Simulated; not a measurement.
**Run report: EuO, density-of-states calculation (part 2 of 2)**

Continued. System: EuO (2 atoms in the cell). Method: DFT PBE, spin-orbit coupling, plane waves, PAW; cutoff 420 eV, 12×12×12 k-mesh, Gaussian smearing of 0.05 eV. The structure derives from an entry of the Crystallography Open Database.

The program's output, continued
```
  k-point 1: bands = ["-26.5998", "-23.6101", "-7.2842", "-6.5552", "-4.2824", "-4.2134", "-3.5863", "-2.6271", "-1.9905", "-1.5340", "10.6063", "10.7005", "10.7652", "10.7895", "10.8490", "10.8843", "14.0610", "14.3838", "14.5500", "14.6234", "14.8013", "14.8698", "15.0015", "15.1562", "16.1285", "16.4905", "16.6205", "16.6818", "17.3586", "17.6781", "17.7376", "18.5840"]
  k-point 2: bands = ["-26.5791", "-23.5832", "-7.4065", "-6.6898", "-4.5680", "-4.4308", "-3.3349", "-2.4873", "-1.9302", "-1.4403", "10.0869", "10.2753", "10.5260", "10.5430", "10.6074", "10.6388", "14.0449", "14.3102", "14.4731", "14.6013", "14.7173", "14.7748", "14.9156", "16.0249", "16.5846", "16.9649", "17.0807", "17.1094", "17.2085", "17.9768", "18.0326", "18.8924"]
  k-point 162: bands = ["-26.4576", "-23.4264", "-7.6119", "-7.1871", "-4.2730", "-4.1290", "-4.0021", "-3.4658", "-3.2574", "-2.1210", "10.6357", "10.7118", "10.9854", "11.0529", "11.1304", "11.1506", "13.3678", "14.2339", "14.3774", "14.4403", "14.4844", "14.4931", "14.5705", "14.6429", "15.0356", "18.5191", "18.8643", "18.9177", "19.0208", "19.0792", "19.2158", "19.2799"]
Bands: 38, of which v1, the nominal top of the filled ones, is band 23 counted from 1 (22 counted from 0)
Projection manifold: j_resolved (fully-relativistic pseudo-atomic orbitals)
Initial density: handed on by an earlier stage of this run
Starting moments: Σ|m| = 7 μB on 1 of 2 sites; this step starts from the density that it was given
iter 1 solved again at ethr=1.86e-7 eV; its pass at ethr=3.10e-3 eV (dr2=4.28e-5 eV) is discarded
SCF iter   1: F=—  HF=-9346.305540 eV  |F-HF|=—  |Δ(HF+E_count)|=         —  Δρ=2.04e-5  dr2=9.53e-8  dr2_m=2.86e-8  ethr=1.86e-7  |M|=6.90e0 ∫|m|=7.08e0 μB  |m|>n=0.0e0 m-floor=0.0e0 τ_xc=1.6e-3 mc-row=0.0e0  β_m=0.30  ⟨swp⟩=3.2  Hψ=47414  notcnv=0
preconditioner: auto → Kerker (q_TF=auto, 2.577 Å⁻¹)  [metal: Δε(μ)=0.004 eV  Ē_g=12.847 eV  σ=0.050 eV  W_gap=0.04  n_scr=14 (ndim 8)  ℏωp=29.9 eV  f_vac=0.000  D(μ)=1.08/eV (n_scr^D=8)]
spin=Noncollinear: Kerker preconditioning applied to the charge; magnetization (m_x, m_y, m_z) channels mix plain (no charge-response kernel on spin).
SCF iter   2: F=-9346.305540 eV  HF=-9346.305540 eV  |F-HF|=8.52e-9  |Δ(HF+E_count)|=   4.66e-8  Δρ=1.26e-5  dr2=1.55e-8  dr2_m=1.20e-8  ethr=4.15e-10  |M|=6.90e0 ∫|m|=7.08e0 μB  |m|>n=0.0e0 m-floor=0.0e0 τ_xc=1.6e-3 mc-row=0.0e0  ⟨swp⟩=9.0  Hψ=32787  notcnv=0
SCF 2 converged in 2 iterations: F = -9346.305540 eV  dr2 = 1.55e-8
```

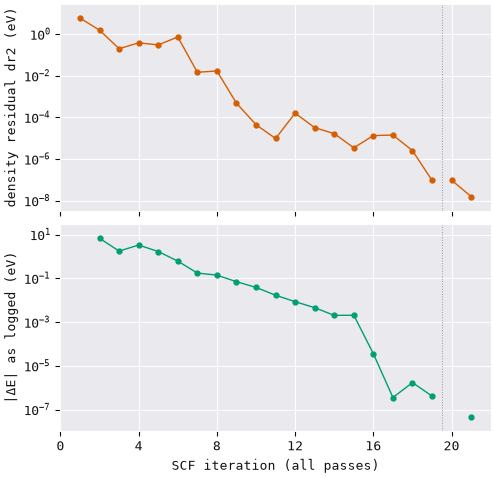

**Figure 1.** Convergence of the self-consistent field: density residual dr2 and size of the energy change against the SCF iteration. The dotted line parts a first SCF on fewer bands from the closing SCF on all bands, which starts from the first one's density. The passes take 19 and 2 iterations.

```
SCF converged after 21 iterations (19 of them on 32 bands)
Magnetization: |M| = 6.8975 μB,  M = (+0.0000, +0.0000, +6.8975) μB
Absolute magnetization: 7.0829 μB (∫|m|, with the PAW one-centre terms)
  site 0: m = (+0.0000, -0.0000, +6.5204) μB, |m| = 6.5204 μB  (R = 1.04 Å)
  site 1: m = (-0.0000, -0.0000, -0.0756) μB, |m| = 0.0756 μB  (R = 1.04 Å)
Free energy (F): -9346.305540 eV
Harris-Foulkes:  -9346.305540 eV  (|F-HF|=8.52e-9)
Internal energy: -9346.304196 eV  (E = F + TS)
E sigma→0 (E₀):  -9346.304868 eV
Entropy (-TS):   -0.001344 eV (-0.672 meV/atom)
Fermi energy:    14.918932 eV
--- Per-component energies (eV) ---
  E_band       = 77.931588
  E_kinetic    = 533.946199
  E_local      = -1887.982880  (includes V_loc(G=0)·N_el)
  E_nonlocal   = 512.292242
  E_hartree    = 736.972598
  E_xc         = -255.376897
  E_vxc        = -302.784402  (∫ρ·V_xc dr)
  E_paw        = -6549.906485  (= ΣΔE_a)
  E_vpaw       = -251.480943  (= ΣTr[D̂ρ^β])
  E_aug_tail   = 0.002427  (compensation charges beyond the density's cutoff)
  E_ewald      = -2436.251401
  E_smearing   = -0.001344  (= −TS)
  E_closure    = 0.000000  (closes the sum)
  Σ components = -9346.305540   (vs F -9346.305540, Δ=0.00e0)
--- Forces (eV/Å), atoms counted from 1 ---
  atom   1  Eu     0.00000000     0.00000000    -0.00000000
  atom   2  O     -0.00000000     0.00000000    -0.00000000
  max |Σ_I F_I| component: 2.39e-17 eV/Å
--- Stress (GPa, compression-positive) ---
       -0.451924       0.000000      -0.000000
        0.000000      -0.451924       0.000000
        0.000000       0.000000      -0.171862
  P = ⅓ Tr σ = -0.3586 GPa (-3.586 kbar)
--- Band table (eV; the first three rows and the last of 163) ---
  k-point 0: bands = ["-26.6075", "-23.6199", "-7.2419", "-6.5035", "-4.1116", "-4.0517", "-3.8155", "-2.6861", "-2.0233", "-1.5617", "10.8009", "10.8188", "10.8748", "10.9342", "10.9669", "10.9886", "14.0706", "14.4191", "14.5802", "14.6418", "14.7011", "14.8890", "14.9387", "15.0820", "15.7859", "16.4254", "16.4582", "16.5242", "17.5447", "17.5918", "17.6492", "18.3350", "18.8247", "18.8418", "19.0743", "19.3257", "19.3767", "19.4734"]
  k-point 1: bands = ["-26.6000", "-23.6102", "-7.2844", "-6.5553", "-4.2825", "-4.2135", "-3.5864", "-2.6272", "-1.9906", "-1.5341", "10.6063", "10.7005", "10.7651", "10.7895", "10.8490", "10.8842", "14.0607", "14.3835", "14.5497", "14.6231", "14.8010", "14.8695", "15.0012", "15.1561", "16.1285", "16.4905", "16.6204", "16.6818", "17.3586", "17.6781", "17.7376", "18.5838", "19.0592", "19.0692", "19.0725", "19.3115", "19.3805", "19.4406"]
  k-point 2: bands = ["-26.5792", "-23.5833", "-7.4066", "-6.6899", "-4.5681", "-4.4308", "-3.3350", "-2.4874", "-1.9303", "-1.4404", "10.0869", "10.2753", "10.5260", "10.5429", "10.6073", "10.6388", "14.0446", "14.3099", "14.4728", "14.6010", "14.7170", "14.7745", "14.9153", "16.0248", "16.5845", "16.9649", "17.0807", "17.1093", "17.2084", "17.9768", "18.0326", "18.8921", "19.0885", "19.2770", "19.3700", "19.4580", "19.5248", "19.5779"]
  k-point 162: bands = ["-26.4578", "-23.4265", "-7.6120", "-7.1872", "-4.2731", "-4.1290", "-4.0021", "-3.4659", "-3.2575", "-2.1211", "10.6357", "10.7118", "10.9853", "11.0528", "11.1303", "11.1506", "13.3678", "14.2336", "14.3771", "14.4400", "14.4844", "14.4928", "14.5702", "14.6425", "15.0353", "18.5191", "18.8640", "18.9174", "19.0204", "19.0789", "19.2154", "19.2795", "19.5018", "19.6110", "20.7718", "21.6256", "21.7570", "21.7644"]
--- Löwdin populations: 2 sites ---
  site symbol       q [e]
     0     Eu     16.4640
     1      O      6.5048
  spilling = 0.001357 (of n_electrons = 23.000000)
--- Occupation matrices: 1 shell (Löwdin-built; ε = 2.00e-2, provisional) ---
  Eu0 f_4F: site group Oh (m-3m)
  Eu0 f_4F spinor Tr n = 6.7824  λ = 0.000 0.005 0.005 0.005 0.012 0.012 0.012 0.896 0.957 0.959 0.964 0.982 0.986 0.989  [7× z3 0.14 (T2u 0.43) G3/2u(0.56) | x(x2-3y2) 0.47 (T1u 0.85) E1/2u(0.55) | 6× xyz 0.17 (T2u 0.47) G3/2u(0.60)]
  Tr n, λ and their labels are of the run-group-symmetrised matrices; stabiliser: 16 of 96 elements of G0×{1,Θ} (closed), max defect 3.7e-15 at τ = 4.2e-3
```

File populations.tsv
```
# site	symbol	l	j	q
# orbitals = lowdin
# n_electrons = 23.000000
# spilling = 0.001357
# projection_atom_Eu: [Kr 4d10] 4f7 5s2 5p6 5d0 6s2
0	Eu	0_5S	0.5	1.866735
0	Eu	0_6S	0.5	0.306064
0	Eu	1_5P	0.5	1.978603
0	Eu	1_5P	1.5	3.945174
0	Eu	2_5D	1.5	0.629069
0	Eu	2_5D	2.5	0.955923
0	Eu	3_4F	2.5	3.245161
0	Eu	3_4F	3.5	3.537260
1	O	0_2S	0.5	1.662690
1	O	1_2P	0.5	1.620409
1	O	1_2P	1.5	3.221706
```

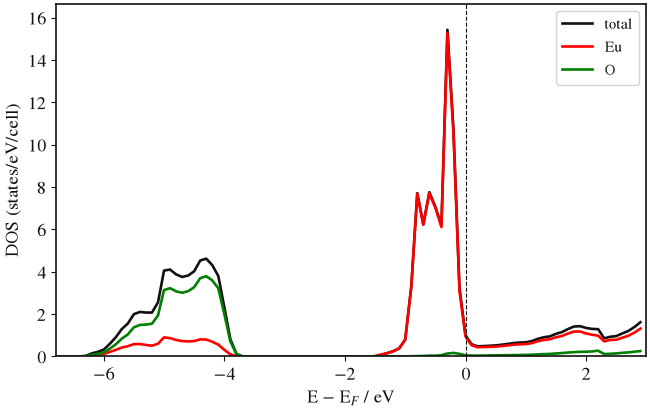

**Figure 2.** Density of states (projected on Löwdin-orthogonalised atomic shells), with energies from the Fermi level. There are states at the Fermi level: a metal at this level of theory.

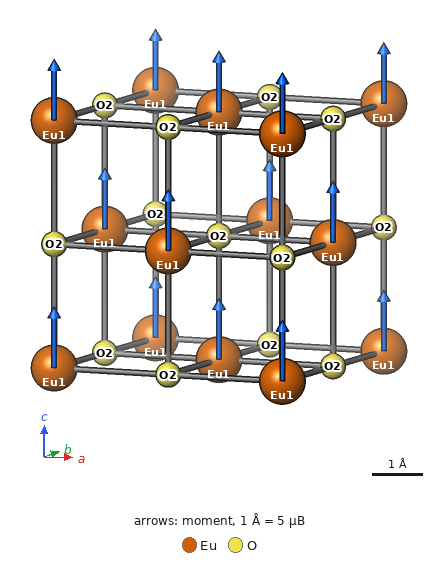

**Figure 3.** Magnetic moments of the sites as blue arrows (ball-and-stick view of the cell 4 times as large as that of the calculation, set on its symmetry axes, seen slightly off an axis; atoms are numbered from 1 in the order of the input); small moments hardly show. Site moments: Eu1 (6.34 μB); O2 (0.06 μB). They are counted near the atoms and needn't add up to the moment of the cell.

The run was set up as follows.

Input
```yaml
crystal:
  lattice:
    - [0.0, 2.5302957997, 2.5302957997]
    - [2.5302957997, 0.0, 2.5302957997]
    - [2.5302957997, 2.5302957997, 0.0]
  atoms:
    - { symbol: Eu, position: [0.0, 0.0, 0.0], spin: 7.0, spin_axis: [0.0, 0.0, 1.0] }
    - { symbol: O, position: [0.5, 0.5, 0.5] }
basis:
  ecutwfc: 420
  ecutrho_ratio: 4
kpoints:
  mp_grid: { grid: [12, 12, 12] }
hamiltonian:
  xc: pbe
scf:
  occupations: { method: gaussian, width: 0.05 }
output:
  forces: true
  stress: true
  eigenvalues: true
  populations: true
  hubbard: { sites: [{ species: Eu, l: f }] }
  dos: { projected: true, de: 0.02 }
magnetization:
  noncollinear: true
  spin_orbit: true
```

Launch command:
```bash
dft run input.yaml --threads 2 --pin off --max-ram 5120MiB --backend cpu --events-out ev --progress --plain --runs-dir out
```

Results in brief

```csv
quantity,value
outcome,converged
space group (tolerance 0.01 Å),Fm-3m (225)
electrons treated,23
free energy,−9346.3055 eV
Fermi energy,14.919 eV
gap on the k-point mesh,none (metallic)
net moment of the cell,6.90 μB
integrated absolute moment,7.08 μB
pressure,−0.36 GPa
largest force (length of the vector),under 0.001 eV/Å
hardware,"2 threads of AMD EPYC (Zen 3), 24 GiB of memory available, shared host"
wall time,48 s (CPU time 96 s)
peak memory,0.74 GiB
```

Remarks

The program warns: the SCF threshold is looser than advised for the printed stress.
